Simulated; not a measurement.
## What a change does: single-point calculation on AlRu

System: AlRu (P4mm, 2 atoms in the cell).
Method of the first run: DFT PBEsol, scalar-relativistic, plane waves, PAW, no spin polarisation.

The structure derives from an entry of the Crystallography Open Database. Text and figures count atoms from 1; the logs count them from 0 in places.

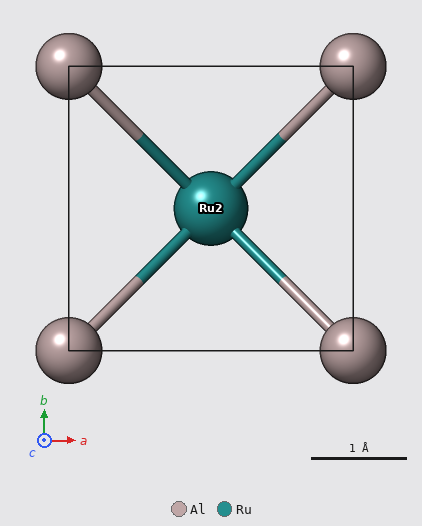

Figure 1. The structure as given in the input (ball-and-stick view of the cell of the calculation, along the c axis; atoms are numbered from 1 in the order of the input).

## The input, the first run
```yaml
crystal:
  lattice:
    - [2.9916, 0.0, 0.0]
    - [0.0, 2.9916, 0.0]
    - [0.0, 0.0, 2.9916]
  atoms:
    - { symbol: Al, position: [0.0, 0.0, -0.2005615724] }
    - { symbol: Ru, position: [0.5, 0.5, 0.5] }
basis:
  ecutwfc: 420
kpoints:
  mp_grid: { grid: [16, 16, 16] }
hamiltonian:
  xc: pbesol
scf:
  occupations: { method: gaussian, width: 0.15 }
output:
  forces: true
  stress: true
  eigenvalues: true
```

Command:
```bash
dft run input.yaml --threads 1 --pin off --max-ram 2560MiB --backend cpu --events-out ev --progress --plain --runs-dir out
```

Hardware: 1 thread of Intel Xeon @ 2.70GHz, 189 GiB of memory available, shared host.

## Output, shortened to warnings, some set-up lines, iterations and results (the first run)
```
Basis set: ecut = 420 eV, 485 PW (Γ), exchange–correlation on 40×40×40 points (8 copies of the dense FFT grid, shifted against one another)
Symmetry: 8 space group operations
k-points: 405 of 4096 (time reversal used)
Initial density: superposition of atomic densities (neutral atoms: chi_scale 0, normalization atom), corrected by the library's trained network
[...]
SCF iter   1: F=—  HF=-6341.014398 eV  |F-HF|=—  |Δ(HF+E_count)|=         —  Δρ=8.09e-3  dr2=1.34e-2  ethr=1.77e-3  ⟨swp⟩=5.0  Hψ=31375  notcnv=0
SCF iter   2: F=—  HF=-6341.011598 eV  |F-HF|=—  |Δ(HF+E_count)|=   2.80e-3  Δρ=4.22e-3  dr2=4.47e-3  ethr=7.07e-5  ⟨swp⟩=1.3  Hψ=9035  notcnv=0
SCF iter   3: F=—  HF=-6341.010616 eV  |F-HF|=—  |Δ(HF+E_count)|=   9.82e-4  Δρ=4.27e-4  dr2=4.20e-5  ethr=2.35e-5  ⟨swp⟩=2.3  Hψ=8500  notcnv=0
SCF iter   4: F=—  HF=-6341.010540 eV  |F-HF|=—  |Δ(HF+E_count)|=   7.58e-5  Δρ=1.61e-4  dr2=6.64e-6  ethr=2.21e-7  ⟨swp⟩=2.0  Hψ=8467  notcnv=0
SCF iter   5: F=—  HF=-6341.010538 eV  |F-HF|=—  |Δ(HF+E_count)|=   2.19e-6  Δρ=3.25e-5  dr2=1.47e-7  ethr=3.50e-8  ⟨swp⟩=2.1  Hψ=8067  notcnv=0
SCF iter   6: F=-6341.010538 eV  HF=-6341.010538 eV  |F-HF|=6.48e-10  |Δ(HF+E_count)|=   2.55e-9  Δρ=5.44e-6  dr2=3.96e-9  ethr=5.26e-10  ⟨swp⟩=5.4  Hψ=25353  notcnv=0
SCF 1 converged in 6 iterations: F = -6341.010538 eV  dr2 = 3.96e-9
SCF converged after 6 iterations
Free energy (F): -6341.010538 eV
Harris-Foulkes:  -6341.010538 eV  (|F-HF|=6.48e-10)
Internal energy: -6340.992403 eV  (E = F + TS)
E sigma→0 (E₀):  -6341.001471 eV
Entropy (-TS):   -0.018134 eV (-9.067 meV/atom)
Fermi energy:    15.821007 eV
--- Per-component energies (eV) ---
  E_band       = -123.950310
  E_kinetic    = 547.974853
  E_local      = -1834.493318  (includes V_loc(G=0)·N_el)
  E_nonlocal   = 359.104325
  E_hartree    = 652.098978
  E_xc         = -231.827004
  E_vxc        = -271.597981  (∫ρ·V_xc dr)
  E_paw        = -3856.515634  (= ΣΔE_a)
  E_vpaw       = -229.134349  (= ΣTr[D̂ρ^β])
  E_aug_tail   = -0.000194  (compensation charges beyond the density's cutoff)
  E_ewald      = -1977.606846
  E_core_change = 0.272435  (= ΣΔE_core)
  E_smearing   = -0.018134  (= −TS)
  E_closure    = -0.000000  (closes the sum)
  Σ components = -6341.010538   (vs F -6341.010538, Δ=0.00e0)
--- Forces (eV/Å), atoms counted from 1 ---
  atom   1  Al    -0.00000000     0.00000000     4.05884036
  atom   2  Ru    -0.00000000     0.00000000    -4.05890108
  max |Σ_I F_I| component: 6.07e-5 eV/Å
--- Stress (GPa, compression-positive) ---
       30.504486       0.000000       0.000000
        0.000000      30.504486       0.000000
        0.000000       0.000000       1.860330
  P = ⅓ Tr σ = 20.9564 GPa (209.564 kbar)
```

For the second run the input was changed thus:
```diff
-    - { symbol: Al, position: [0.0, 0.0, -0.2005615724] }
+    - { symbol: Al, position: [-0.1418184479, -0.1418184479, 0.0] }
+  convergence: { dr2_threshold: 1.0e-05 }
```

How does the second run compare with the first run?

With the same functional and potentials, the second run lies 206.8 meV per atom higher. The pressure goes from 20.96 to 25.99 GPa. The largest force goes from 4.059 to 6.837 eV/Å. The number of SCF iterations is the same. The irreducible k-points go from 405 to 657.

## Output, shortened to warnings, some set-up lines, iterations and results (the second run)
```
Warning: scf.convergence.dr2_threshold = 1e-5 eV is looser than this run's default, which is 1e-7 eV or tighter. The error in the forces grows as the threshold's square root, so leave the key out unless less accurate forces are enough
Warning: output.stress: scf.convergence.dr2_threshold = 1e-5 eV is looser than the 2e-10 eV advised for a printed stress (1e-10 eV for each atom of the cell: 2). What an SCF threshold leaves in a stress goes as its square root, and in the free energy as the threshold itself, and one threshold admits the most on a small cell: of the crystals measured, under no hybrid functional and no lock of the …
Basis set: ecut = 420 eV, 485 PW (Γ), exchange–correlation on 40×40×40 points (8 copies of the dense FFT grid, shifted against one another)
Symmetry: 4 space group operations
k-points: 657 of 4096 (time reversal used)
Initial density: superposition of atomic densities (neutral atoms: chi_scale 0, normalization atom), corrected by the library's trained network
[...]
SCF iter   1: F=—  HF=-6340.601659 eV  |F-HF|=—  |Δ(HF+E_count)|=         —  Δρ=8.28e-3  dr2=1.50e-2  ethr=1.77e-3  ⟨swp⟩=5.1  Hψ=53399  notcnv=0
SCF iter   2: F=—  HF=-6340.598132 eV  |F-HF|=—  |Δ(HF+E_count)|=   3.53e-3  Δρ=4.36e-3  dr2=5.16e-3  ethr=7.92e-5  ⟨swp⟩=1.2  Hψ=14580  notcnv=0
SCF iter   3: F=—  HF=-6340.596929 eV  |F-HF|=—  |Δ(HF+E_count)|=   1.20e-3  Δρ=4.74e-4  dr2=4.22e-5  ethr=2.71e-5  ⟨swp⟩=2.3  Hψ=14218  notcnv=0
SCF iter   4: F=-6340.596920 eV  HF=-6340.596924 eV  |F-HF|=3.97e-6  |Δ(HF+E_count)|=   4.92e-6  Δρ=1.84e-4  dr2=5.78e-6  ethr=2.22e-7  ⟨swp⟩=2.3  Hψ=14429  notcnv=0
SCF iter   5: F=-6340.596922 eV  HF=-6340.596922 eV  |F-HF|=9.00e-8  |Δ(HF+E_count)|=   1.83e-6  Δρ=3.49e-5  dr2=2.02e-7  ethr=3.04e-8  ⟨swp⟩=2.3  Hψ=13553  notcnv=0
SCF iter   6: F=-6340.596922 eV  HF=-6340.596922 eV  |F-HF|=1.33e-10  |Δ(HF+E_count)|=   1.36e-8  Δρ=5.30e-6  dr2=3.26e-9  ethr=1.06e-9  ⟨swp⟩=2.1  Hψ=29187  notcnv=0
SCF 1 converged in 6 iterations: F = -6340.596922 eV  dr2 = 3.26e-9
SCF converged after 6 iterations
Free energy (F): -6340.596922 eV
Harris-Foulkes:  -6340.596922 eV  (|F-HF|=1.33e-10)
Internal energy: -6340.577360 eV  (E = F + TS)
E sigma→0 (E₀):  -6340.587141 eV
Entropy (-TS):   -0.019562 eV (-9.781 meV/atom)
Fermi energy:    15.807649 eV
--- Per-component energies (eV) ---
  E_band       = -124.055830
  E_kinetic    = 548.945412
  E_local      = -1840.258303  (includes V_loc(G=0)·N_el)
  E_nonlocal   = 359.768681
  E_hartree    = 654.396522
  E_xc         = -231.965440
  E_vxc        = -271.758106  (∫ρ·V_xc dr)
  E_paw        = -3856.840459  (= ΣΔE_a)
  E_vpaw       = -229.544148  (= ΣTr[D̂ρ^β])
  E_aug_tail   = -0.000196  (compensation charges beyond the density's cutoff)
  E_ewald      = -1974.896013
  E_core_change = 0.272435  (= ΣΔE_core)
  E_smearing   = -0.019562  (= −TS)
  E_closure    = 0.000000  (closes the sum)
  Σ components = -6340.596922   (vs F -6340.596922, Δ=0.00e0)
--- Forces (eV/Å), atoms counted from 1 ---
  atom   1  Al     4.83416319     4.83416319     0.00000000
  atom   2  Ru    -4.83421102    -4.83421102     0.00000000
  max |Σ_I F_I| component: 4.78e-5 eV/Å
--- Stress (GPa, compression-positive) ---
       17.596033      25.372277       0.000000
       25.372277      17.596033       0.000000
        0.000000       0.000000      42.784609
  P = ⅓ Tr σ = 25.9922 GPa (259.922 kbar)
```

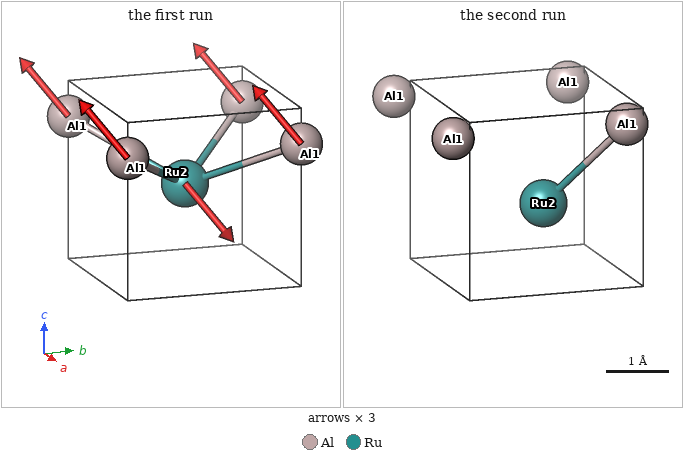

Figure 2. The two input geometries at one scale (ball-and-stick view of the cell of the calculation, seen slightly off an axis). The red arrows on the first give the shifts of the atoms relative to the cell, magnified 3 times. The largest moves, 0.42 Å, are those of Al1 and Ru2. Largest moves by element: Al 0.42 Å, Ru 0.42 Å. The cell doesn't change. Among the contacts that change: Al1–Ru2 2.978 → 2.129 Å.

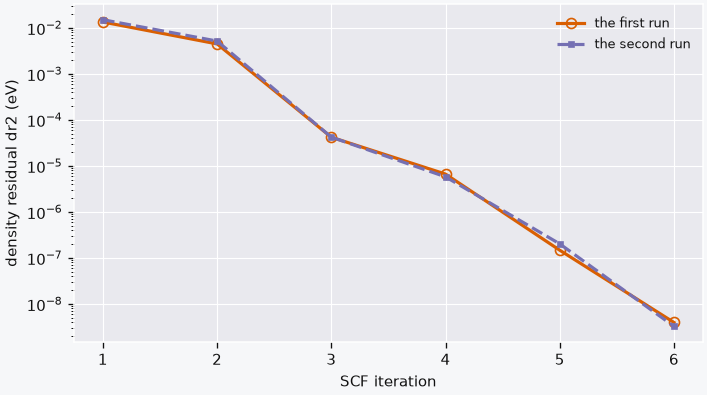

Figure 3. Convergence of the two runs: density residual dr2 against the SCF iteration. The first run takes 6 iterations in all, and the second run takes 6.

## The two runs side by side

```csv
quantity,the first run,the second run
outcome,converged,converged
free energy per atom (eV),−3170.5053,−3170.2985
"energy per atom, smearing taken to zero (eV)",−3170.5007,−3170.2936
gap on the mesh (eV),0.00,0.00
pressure (GPa),20.96,25.99
largest force (eV/Å),4.059,6.837
SCF iterations,6,6
irreducible k-points,405,657
plane waves at Γ,485,485
wall time (shared host),13 s,18 s
```

For the second run: These settings are looser than, or depart from, a standard set-up, so the numbers are not reference values for this system. Warnings: the SCF threshold is loose for the printed forces; the SCF threshold is looser than advised for the printed stress.
